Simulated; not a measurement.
## CaTl3: a changed input and its effect

System: CaTl3 (Pm-3m, 4 atoms in the cell).
Method of the first run: DFT, PBE, paw_fr, spin-orbit coupling.

The structure derives from an entry of the Crystallography Open Database. Text and figures count atoms from 1; the logs count them from 0 in places.

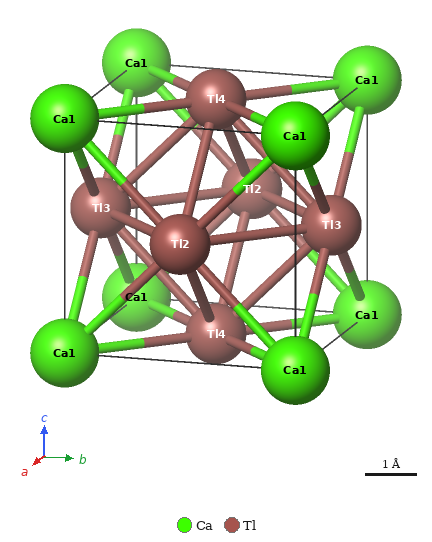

**Figure 1.** The input geometry (ball-and-stick view of the cell of the calculation, seen slightly off an axis; atoms are numbered from 1 in the order of the input).

### Input, the first run
```yaml
crystal:
  lattice:
    - [4.746356, 0.0, 0.0]
    - [0.0, 4.746356, 0.0]
    - [0.0, 0.0, 4.746356]
  atoms:
    - { symbol: Ca, position: [0.0, 0.0, 0.0] }
    - { symbol: Tl, position: [0.0, 0.5, 0.5] }
    - { symbol: Tl, position: [0.5, 0.0, 0.5] }
    - { symbol: Tl, position: [0.5, 0.5, 0.0] }
  symmetry: { tolerance: 0.0003 }
kpoints:
  mp_grid: { grid: [4, 4, 4], shift: [0, 0, 0] }
magnetization:
  noncollinear: true
  spin_orbit: true
scf:
  occupations: { method: fermi_dirac, width: 0.0684 }
  algorithm: direct_min
hamiltonian:
  pseudopotentials: { kind: paw_fr }
  xc: pbe
basis:
  ecutwfc: 420
output:
  forces: true
  stress: true
  eigenvalues: true
relax:
  max_steps: 40
  cell: {}
```

Command:
```bash
dft run input.yaml --threads 1 --pin off --max-ram 2560MiB --backend cpu --events-out ev --progress --plain --runs-dir out
```

Hardware: 1 thread of AMD EPYC (Zen 3), 64 GiB of memory available, shared host.

### Output, shortened to warnings, some set-up lines, iterations and results (the first run)
```
Basis set: ecut = 420 eV, 2103 PW (Γ), exchange–correlation on 64×64×64 points (8 copies of the dense FFT grid, shifted against one another)
Symmetry: 48 space group operations + 48 with time reversal
k-points: 10 of 64
Initial density: superposition of atomic densities (chi_scale 0.1, normalization cell, long waves kept (reshape's long-wave potential 0.00 eV rms))
[...]
SCF iter   1: F=—  HF=-36258.987883 eV  |F-HF|=—  |Δ(HF+E_count)|=         —  Δρ=3.66e-2  dr2=3.52e0  dr2_m=0.00e0 (ungated)  ethr=7.09e-3  |M|=0.00e0 ∫|m|=0.00e0 μB  …
SCF iter   2: F=—  HF=-36258.502854 eV  |F-HF|=—  |Δ(HF+E_count)|=   4.85e-1  Δρ=3.03e-2  dr2=1.42e0  dr2_m=0.00e0 (ungated)  ethr=7.09e-3  |M|=0.00e0 ∫|m|=0.00e0 μB  …
SCF iter   3: F=—  HF=-36257.954280 eV  |F-HF|=—  |Δ(HF+E_count)|=   5.49e-1  Δρ=4.01e-3  dr2=2.24e-2  dr2_m=0.00e0 (ungated)  ethr=4.27e-5  |M|=0.00e0 ∫|m|=0.00e0 μB  …
SCF iter   4: F=—  HF=-36257.944784 eV  |F-HF|=—  |Δ(HF+E_count)|=   9.50e-3  Δρ=4.76e-4  dr2=3.72e-4  dr2_m=0.00e0 (ungated)  ethr=4.27e-5  |M|=0.00e0 ∫|m|=0.00e0 μB  …
SCF iter   5: F=—  HF=-36257.944643 eV  |F-HF|=—  |Δ(HF+E_count)|=   1.41e-4  Δρ=1.26e-5  dr2=1.39e-7  dr2_m=0.00e0 (ungated)  ethr=7.60e-7  |M|=0.00e0 ∫|m|=0.00e0 μB  …
[... 19 lines ...]
SCF iter   3: F=—  HF=-36258.016770 eV  |F-HF|=—  |Δ(HF+E_count)|=   6.23e-7  Δρ=4.06e-6  dr2=2.59e-8  dr2_m=0.00e0 (ungated)  ethr=4.13e-11  |M|=0.00e0 ∫|m|=0.00e0 μB  …
SCF iter   4: F=—  HF=-36258.016770 eV  |F-HF|=—  |Δ(HF+E_count)|=   1.00e-8  Δρ=4.71e-7  dr2=2.25e-10  dr2_m=0.00e0 (ungated)  ethr=3.80e-11  |M|=0.00e0 ∫|m|=0.00e0 μB  …
SCF iter   5: F=-36258.016770 eV  HF=-36258.016770 eV  |F-HF|=7.28e-12  |Δ(HF+E_count)|=  3.64e-11  Δρ=3.29e-8  dr2=1.40e-12  dr2_m=0.00e0 (ungated)  ethr=1.00e-12  …
SCF 4 converged in 5 iterations: F = -36258.016770 eV  dr2 = 1.40e-12
relax step   4: F+E_penalty+E_count = -36258.01676971 eV  Δ(F+E_penalty+E_count) = -1.889e-3 eV  max|allowed force component| = 4.645e-27 eV/Å  Δτ_max = 0.0000 Å  P = +0.009 …
basis re-selected at this cell: Δ(F+E_penalty+E_count) = -1.889e-3 eV, ΔP = -0.009 GPa vs the last step (what re-selecting the basis moved, of the pressure what is left beyond the Pulay correction that the steps carried, after the strain that the cell walked since its last selection, with what the …
SCF converged after 5 iterations
Stability not checked: this state was not tested for a lower state beside it, because a direct minimisation reached the state, and no test of it is asked (direct_minimisation; see scf.lower_state_search)
Magnetization: |M| = 0.0000 μB,  M = (+0.0000, +0.0000, +0.0000) μB
Absolute magnetization: 0.0000 μB (∫|m|)
  site 0: m = (+0.0000, +0.0000, +0.0000) μB, |m| = 0.0000 μB  (R = 1.42 Å)
  site 1: m = (+0.0000, +0.0000, +0.0000) μB, |m| = 0.0000 μB  (R = 1.42 Å)
  site 2: m = (+0.0000, +0.0000, +0.0000) μB, |m| = 0.0000 μB  (R = 1.42 Å)
  site 3: m = (+0.0000, +0.0000, +0.0000) μB, |m| = 0.0000 μB  (R = 1.42 Å)
Free energy (F): -36258.016770 eV
Harris-Foulkes:  -36258.016770 eV  (|F-HF|=7.28e-12)
Internal energy: -36257.984070 eV  (E = F + TS)
E sigma→0 (E₀):  -36258.000420 eV
Entropy (-TS):   -0.032700 eV (-8.175 meV/atom)
Fermi energy:    9.627918 eV
--- Per-component energies (eV) ---
  E_band       = -127.360773
  E_kinetic    = 1281.419010
  E_local      = -3400.049967  (includes V_loc(G=0)·N_el)
  E_nonlocal   = 1011.687593
  E_hartree    = 1231.700209
  E_xc         = -828.766203
  E_vxc        = -598.037688  (∫ρ·V_xc dr)
  E_paw        = -31462.513772  (= ΣΔE_a)
  E_vpaw       = -885.780190  (= ΣTr[D̂ρ^β])
  E_aug_tail   = 0.000094  (compensation charges beyond the density's cutoff)
  E_ewald      = -4091.461034
  E_smearing   = -0.032700  (= −TS)
  E_closure    = -0.000000  (closes the sum)
  Σ components = -36258.016770   (vs F -36258.016770, Δ=0.00e0)
--- Forces (eV/Å), atoms counted from 1 ---
  atom   1  Ca    -0.00000000    -0.00000000     0.00000000
  atom   2  Tl    -0.00000000    -0.00000000    -0.00000000
  atom   3  Tl    -0.00000000     0.00000000     0.00000000
  atom   4  Tl    -0.00000000     0.00000000    -0.00000000
[...]
```

The input of the second run differs as follows (lines with − go, lines with + come):
```diff
-  algorithm: direct_min
+  xc_grid: 3
```

How does the second run compare with the first run?

The energy doesn't change within 0.01 meV per atom. On the same kind of shared host the second run took about 0.25 times as long.

### Output, shortened to warnings, some set-up lines, iterations and results (the second run)
```
Basis set: ecut = 420 eV, 2103 PW (Γ), exchange–correlation on 96×96×96 points (27 copies of the dense FFT grid, shifted against one another)
Symmetry: 48 space group operations + 48 with time reversal
k-points: 10 of 64
Initial density: superposition of atomic densities (chi_scale 0.1, normalization cell, long waves kept (reshape's long-wave potential 0.00 eV rms))
[...]
SCF iter   1: F=—  HF=-36258.988947 eV  |F-HF|=—  |Δ(HF+E_count)|=         —  Δρ=3.65e-2  dr2=3.44e0  dr2_m=0.00e0 (ungated)  ethr=3.10e-3  |M|=0.00e0 ∫|m|=0.00e0 μB  …
SCF iter   2: F=—  HF=-36258.406421 eV  |F-HF|=—  |Δ(HF+E_count)|=   5.83e-1  Δρ=2.40e-2  dr2=1.61e0  dr2_m=0.00e0 (ungated)  ethr=3.10e-3  |M|=0.00e0 ∫|m|=0.00e0 μB  …
SCF iter   3: F=—  HF=-36257.958817 eV  |F-HF|=—  |Δ(HF+E_count)|=   4.48e-1  Δρ=5.31e-3  dr2=5.52e-2  dr2_m=0.00e0 (ungated)  ethr=3.10e-3  |M|=0.00e0 ∫|m|=0.00e0 μB  …
SCF iter   4: F=—  HF=-36257.944860 eV  |F-HF|=—  |Δ(HF+E_count)|=   1.40e-2  Δρ=1.18e-3  dr2=1.31e-3  dr2_m=0.00e0 (ungated)  ethr=1.13e-4  |M|=0.00e0 ∫|m|=0.00e0 μB  …
SCF iter   5: F=—  HF=-36257.944514 eV  |F-HF|=—  |Δ(HF+E_count)|=   3.46e-4  Δρ=4.14e-4  dr2=1.94e-4  dr2_m=0.00e0 (ungated)  ethr=2.66e-6  |M|=0.00e0 ∫|m|=0.00e0 μB  …
[... 23 lines ...]
SCF iter   4: F=—  HF=-36258.016770 eV  |F-HF|=—  |Δ(HF+E_count)|=   1.08e-7  Δρ=9.22e-7  dr2=1.55e-9  dr2_m=0.00e0 (ungated)  ethr=1.11e-10  |M|=0.00e0 ∫|m|=0.00e0 μB  …
SCF iter   5: F=—  HF=-36258.016770 eV  |F-HF|=—  |Δ(HF+E_count)|=  7.28e-12  Δρ=3.11e-7  dr2=3.89e-10  dr2_m=0.00e0 (ungated)  ethr=3.16e-12  |M|=0.00e0 ∫|m|=0.00e0 μB  …
SCF iter   6: F=-36258.016770 eV  HF=-36258.016770 eV  |F-HF|=0.00e0  |Δ(HF+E_count)|=  4.37e-11  Δρ=9.77e-8  dr2=3.87e-11  dr2_m=0.00e0 (ungated)  ethr=1.00e-12  |M|=0.00e0 …
SCF 4 converged in 6 iterations: F = -36258.016770 eV  dr2 = 3.87e-11
relax step   4: F+E_penalty+E_count = -36258.01677002 eV  Δ(F+E_penalty+E_count) = -1.889e-3 eV  max|allowed force component| = 3.188e-30 eV/Å  Δτ_max = 0.0000 Å  P = +0.009 …
basis re-selected at this cell: Δ(F+E_penalty+E_count) = -1.889e-3 eV, ΔP = -0.009 GPa vs the last step (what re-selecting the basis moved, of the pressure what is left beyond the Pulay correction that the steps carried, after the strain that the cell walked since its last selection, with what the …
SCF converged after 6 iterations
Magnetization: |M| = 0.0000 μB,  M = (+0.0000, +0.0000, +0.0000) μB
Absolute magnetization: 0.0000 μB (∫|m|)
  site 0: m = (+0.0000, +0.0000, +0.0000) μB, |m| = 0.0000 μB  (R = 1.42 Å)
  site 1: m = (+0.0000, +0.0000, +0.0000) μB, |m| = 0.0000 μB  (R = 1.42 Å)
  site 2: m = (+0.0000, +0.0000, +0.0000) μB, |m| = 0.0000 μB  (R = 1.42 Å)
  site 3: m = (+0.0000, +0.0000, +0.0000) μB, |m| = 0.0000 μB  (R = 1.42 Å)
Free energy (F): -36258.016770 eV
Harris-Foulkes:  -36258.016770 eV  (|F-HF|=0.00e0)
Internal energy: -36257.984070 eV  (E = F + TS)
E sigma→0 (E₀):  -36258.000420 eV
Entropy (-TS):   -0.032700 eV (-8.175 meV/atom)
Fermi energy:    9.627928 eV
--- Per-component energies (eV) ---
  E_band       = -127.360304
  E_kinetic    = 1281.419035
  E_local      = -3400.048461  (includes V_loc(G=0)·N_el)
  E_nonlocal   = 1011.687595
  E_hartree    = 1231.699679
  E_xc         = -828.766222
  E_vxc        = -598.037713  (∫ρ·V_xc dr)
  E_paw        = -31462.513770  (= ΣΔE_a)
  E_vpaw       = -885.780165  (= ΣTr[D̂ρ^β])
  E_aug_tail   = 0.000094  (compensation charges beyond the density's cutoff)
  E_ewald      = -4091.462021
  E_smearing   = -0.032700  (= −TS)
  E_closure    = 0.000000  (closes the sum)
  Σ components = -36258.016770   (vs F -36258.016770, Δ=0.00e0)
--- Forces (eV/Å), atoms counted from 1 ---
  atom   1  Ca    -0.00000000    -0.00000000     0.00000000
  atom   2  Tl     0.00000000    -0.00000000    -0.00000000
  atom   3  Tl    -0.00000000     0.00000000     0.00000000
  atom   4  Tl    -0.00000000    -0.00000000     0.00000000
  max |Σ_I F_I| component: 4.54e-30 eV/Å
--- Stress (GPa, compression-positive) ---
        0.009117      -0.000000      -0.000000
       -0.000000       0.009117      -0.000000
        0.000000      -0.000000       0.009117
[...]
```

### The two runs side by side

```tsv
quantity	the first run	the second run
outcome	converged	converged
free energy per atom (eV)	−9064.5042	−9064.5042
energy per atom, smearing taken to zero (eV)	−9064.5001	−9064.5001
net moment of the cell (μB)	0.00	0.00
absolute moment of the cell (μB)	0.00	0.00
pressure (GPa)	0.01	0.01
largest force (eV/Å)	0.000	0.000
irreducible k-points	10	10
SCF iterations	–	25
wall time (shared host)	2.2 min	33 s
```
